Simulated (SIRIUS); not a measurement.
## Energy of RuN along an even scaling of the cell

System: RuN (F-43m, 2 atoms in the cell).
Method: Kohn-Sham DFT of a periodic cell, PBEsol, dojo-sr-pbesol-0.4.1-standard, no spin polarisation (SIRIUS 7.10.0).

The 7 runs differ only in the geometry, by an even scaling of the cell at fixed fractional positions. The structure derives from a Materials Project entry.

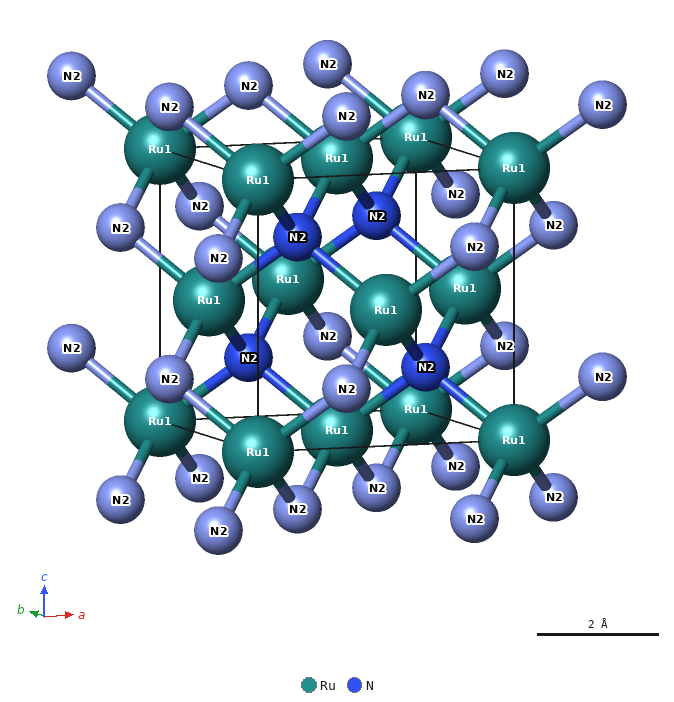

Figure 1. The structure of run 4 (ball-and-stick view of the cell 4 times as large as that of the calculation, set on its symmetry axes, seen slightly off an axis; neighbours outside the cell are drawn fainter; atoms are numbered from 1 in the order of the input). An atom can appear more than once, as a periodic image.

## Input of run 4
```
{
  "control": {
    "processing_unit": "cpu",
    "verbosity": 2,
    "num_bands_to_print": 18,
    "print_forces": true,
    "print_stress": true
  },
  "parameters": {
    "electronic_structure_method": "pseudopotential",
    "xc_functionals": ["XC_GGA_X_PBE_SOL", "XC_GGA_C_PBE_SOL"],
    "gk_cutoff": 9.2,
    "pw_cutoff": 18.4,
    "ngridk": [10, 10, 10],
    "shiftk": [0, 0, 0],
    "smearing": "fermi_dirac",
    "smearing_width": 0.0018374661,
    "num_bands": 18,
    "num_mag_dims": 0,
    "num_dft_iter": 100,
    "energy_tol": 1e-08,
    "density_tol": 1e-06
  },
  "iterative_solver": {
    "type": "davidson",
    "min_tolerance": 1e-09,
    "tolerance_scale": [0.1, 0.25]
  },
  "mixer": {
    "type": "anderson",
    "beta": 0.7,
    "max_history": 8
  },
  "settings": {
    "tol_ne": 1e-10,
    "pseudo_grid_cutoff": 6.5
  },
  "unit_cell": {
    "lattice_vectors": [
      [0.0, 4.312613908875, 4.312613908875],
      [4.312613908875, 0.0, 4.312613908875],
      [4.312613908875, 4.312613908875, 0.0]
    ],
    "atom_coordinate_units": "lattice",
    "atom_types": ["Ru", "N"],
    "atom_files": {
      "N": "N.json",
      "Ru": "Ru.json"
    },
    "atoms": {
      "Ru": [
        [0.0, 0.0, 0.0]
      ],
      "N": [
        [0.25, 0.25, 0.25]
      ]
    }
  }
}
```

Command:
```bash
upf_to_json N.upf
upf_to_json Ru.upf
OMP_NUM_THREADS=1 sirius.scf --input=sirius.json --output=out.json --task=0
```

Lattice vectors (Å) and fractional positions of run 4:
```
   0.000000    2.282137    2.282137
   2.282137    0.000000    2.282137
   2.282137    2.282137    0.000000
Ru  0.000000  0.000000  0.000000
N   0.250000  0.250000  0.250000
```

Run 2 has the same physical settings and fractional positions; its lattice vectors (Å) are:
```
   0.000000    2.251294    2.251294
   2.251294    0.000000    2.251294
   2.251294    2.251294    0.000000
```

## Results, with one run withheld

| run | volume per atom (Å³) | free energy per atom, from the lowest run given (meV) | pressure (GPa) |
| --- | --- | --- | --- |
| 1 | 11.173 | 1.08 | 6.63 |
| 2 | 11.410 | ? | ? |
| 3 | 11.648 | 0.00 | −5.51 |
| 4 | 11.886 | 11.97 | −10.60 |
| 5 | 12.123 | 31.07 | −15.13 |
| 6 | 12.361 | 56.51 | −19.15 |
| 7 | 12.599 | 87.59 | −22.73 |

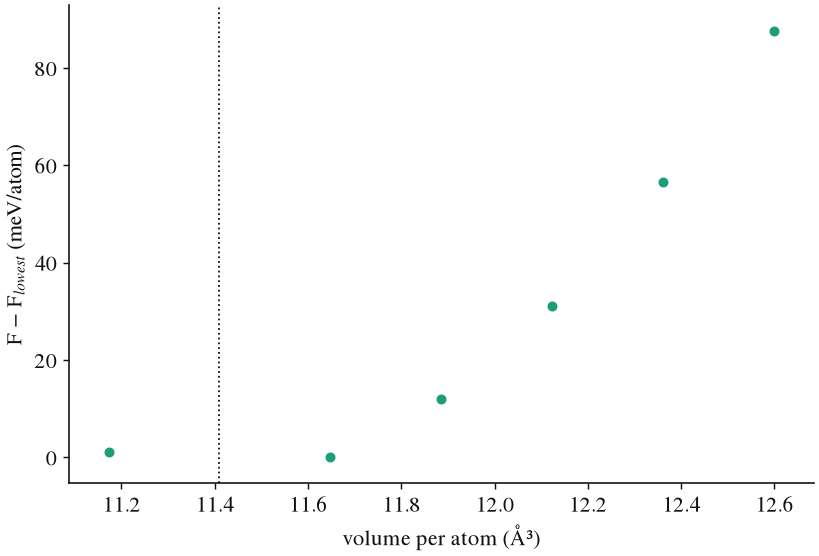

Figure 2. Free energy per atom of the runs given; the dotted line marks run 2.

What should run 2 give?

A cubic polynomial in V^(−2/3) (the Birch–Murnaghan form), fitted to the 6 runs given, misses them by at most 0.03 meV per atom. With x = V^(−2/3) − 0.19132 Å⁻², it reads F = 16.463 − 6929.4 x + 5.8036e+05 x² + 1.128e+06 x³ (meV per atom). At run 2 it gives −3.98 meV per atom, and the run itself gives −3.96. The slope of the fit gives a pressure −dF/dV of 0.26 GPa there, and the run prints 0.21 GPa. The two needn't agree exactly: the fit is approximate, and the printed stress is taken on a finite basis. The fit has its minimum at 11.420 Å³ per atom, where V d²F/dV² gives 291 GPa: the bulk modulus at this level, since symmetry fixes the shape and the positions.

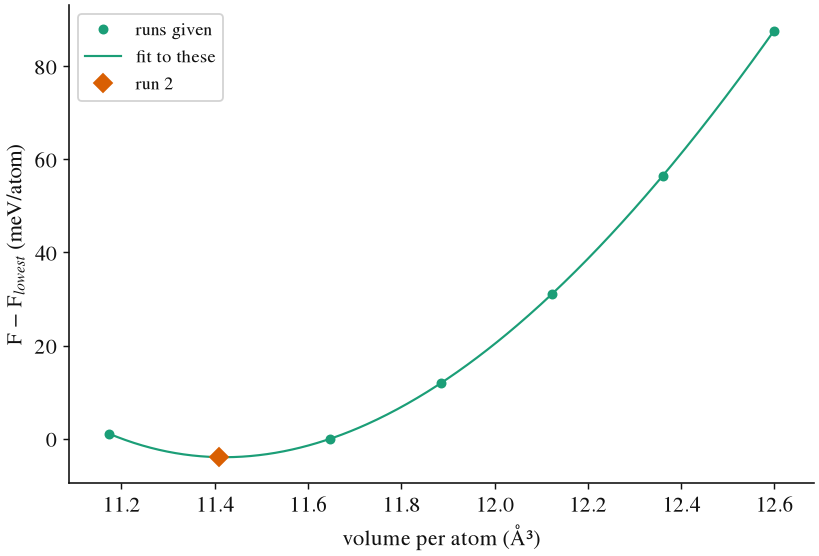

Figure 3. The fit and the withheld run.

## Some lines of the output (run 2)
```
[...]
[find] Total energy                   :    -111.34701653 (Ha),    -222.69403307 (Ry)
[find] Free energy (E-TS)             :    -111.34750234 (Ha),    -222.69500468 (Ry)
[find] Efermi                         :       0.62635870
[find] Total energy                   :    -111.34701669 (Ha),    -222.69403338 (Ry)
[find] Free energy (E-TS)             :    -111.34750244 (Ha),    -222.69500488 (Ry)
[find] Efermi                         :       0.62627999
[find] Total energy                   :    -111.34701679 (Ha),    -222.69403357 (Ry)
[find] Free energy (E-TS)             :    -111.34750245 (Ha),    -222.69500491 (Ry)
[find] Efermi                         :       0.62627067
[find] Total energy                   :    -111.34701680 (Ha),    -222.69403359 (Ry)
[find] Efermi                         :       0.62627049
[find] Total energy                   :    -111.34701679 (Ha),    -222.69403359 (Ry)
[find] Efermi                         :       0.62627052
[find] Efermi                         :       0.62627029
```

Notes: The cell holds an odd number of electrons but the run has no spin polarisation, so a band is left half filled.

Timing: 7 timed runs behind this (PBEsol single point; inputs of 2 atoms) needed 34 to 36 s of wall time each (median 35 s), on one thread of Arm Neoverse V2. The hosts were shared, so the times are rough.
